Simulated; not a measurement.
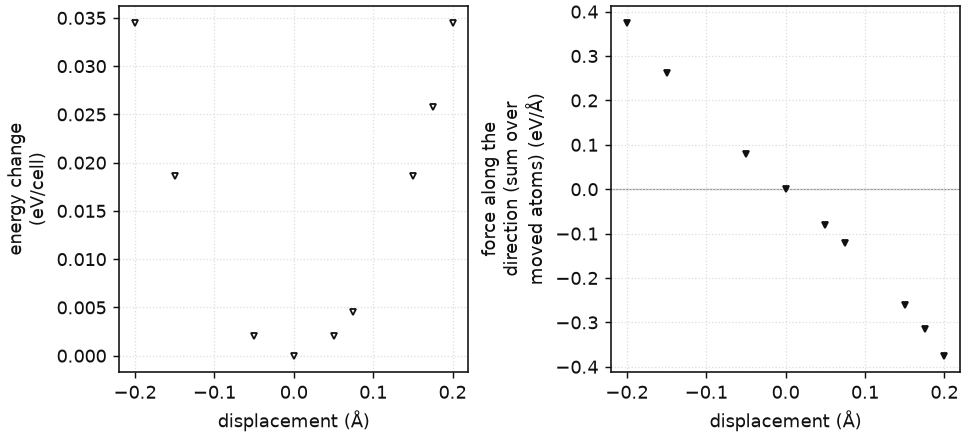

The figure shows the energy change and force along the direction (sum over moved atoms) against displacement for KF, space group Fm-3m (No. 225).

The given structure:
```xyz
2
Lattice="0.0000 2.6735 2.6735 2.6735 0.0000 2.6735 2.6735 2.6735 0.0000" Properties=species:S:1:pos:R:3 pbc="T T T"
K     0.0000    0.0000    0.0000
F     2.6735    2.6735    2.6735
```

How it was computed, with an electronic-structure code: all atoms of one element of a crystal moved along a line, all else fixed, by plane-wave density functional theory with PAW datasets, free energies less that of the undisturbed cell; scalar-relativistic. Level: PBE, no spin polarisation.

wave cutoff 420 eV; k mesh 8×8×8; occupations Gaussian; smearing width 0.05 eV; k shift (0, 0, 0) (mesh steps); start as given; moved element K; direction (1, 0, 0) (Cartesian unit vector).

The points at displacement −0.15, −0.05, 0.1 and 0.2 follow from computed ones by symmetry.

The points at displacement −0.100 Å, 0.025 Å, 0.100 Å and 0.125 Å are left out of the plot. What values does the calculation give there?

| displacement (Å) | energy change (eV/cell) | force along the direction (sum over moved atoms) (eV/Å) |
| --- | --- | --- |
| −0.100 | 0.0081 | 0.1648 |
| 0.025 | 0.0005 | −0.0395 |
| 0.100 | 0.0081 | −0.1648 |
| 0.125 | 0.0127 | −0.2112 |

Note: reference crystal is not relaxed.

Cost: 9 of the runs behind this (PBE single point; inputs of 2 atoms) took 1.4 to 3 s of wall time each (median 2.2 s), on one thread of Arm Neoverse V1 or Arm Neoverse V2. Launch command: `dft run input.yaml --threads 1 --pin off --max-ram 2560MiB --backend cpu --events-out ev --progress --plain --runs-dir out`. The hosts were shared with other jobs. The program was a development build.
